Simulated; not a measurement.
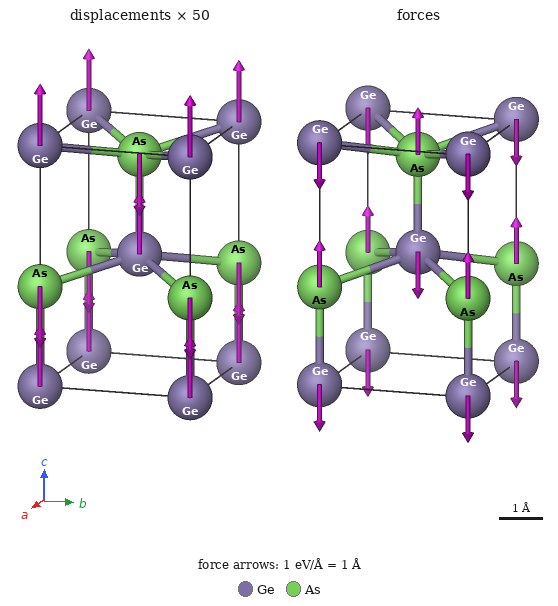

Left: a symmetric starting cell of GeAs, with purple arrows for the displacements applied to it (without the part that the change of the cell carries along). Right: the displaced structure with the computed forces. Besides, the cell is strained by +0.5 % along c and −1.0 % across it (volume −1.6 %). The picture is a ball-and-stick view of the conventional cell (2 times the calculation's cell), seen slightly off an axis. Lengths and directions refer to the drawn axes.

Theory: DFT PBEsol, scalar-relativistic, plane waves, PAW. (plane-wave cutoff 420 eV; k-point mesh 16 × 16 × 16; occupations gaussian; smearing width 0.1 eV; no spin polarisation)

**Where do the forces point?**

Atoms are displaced by 0.03 Å relative to the cell: As 0.03 Å along −c, Ge 0.03 Å along +c. No relaxation follows. The starting cell wasn't computed here and needn't be at equilibrium, so the pressure needn't be due to the change alone. The pressure is 2.3 GPa (not all of it need come from the change, since the unchanged cell can be under pressure at this level too). The principal stresses (compression positive) are 8.3 GPa along c and −0.7 GPa across it. The largest forces, 1.1 eV/Å, act on Ge and As; on the As atom it points along +c. The forces point straight back along the displacements (cosine −1.00). Near-neighbour distances before and after: As–Ge 2.414 → 2.365 Å, As–Ge 2.674 → 2.660 Å. The space group stays I4mm (No. 107).

The PBEsol single point behind this (2 atoms in its input) took 47 s on one thread (processor not recorded). The command was `dft run input.yaml --threads 1 --pin off --max-ram 1331MiB --backend cpu --events-out ev --progress --plain --runs-dir out`. The program was a development build.
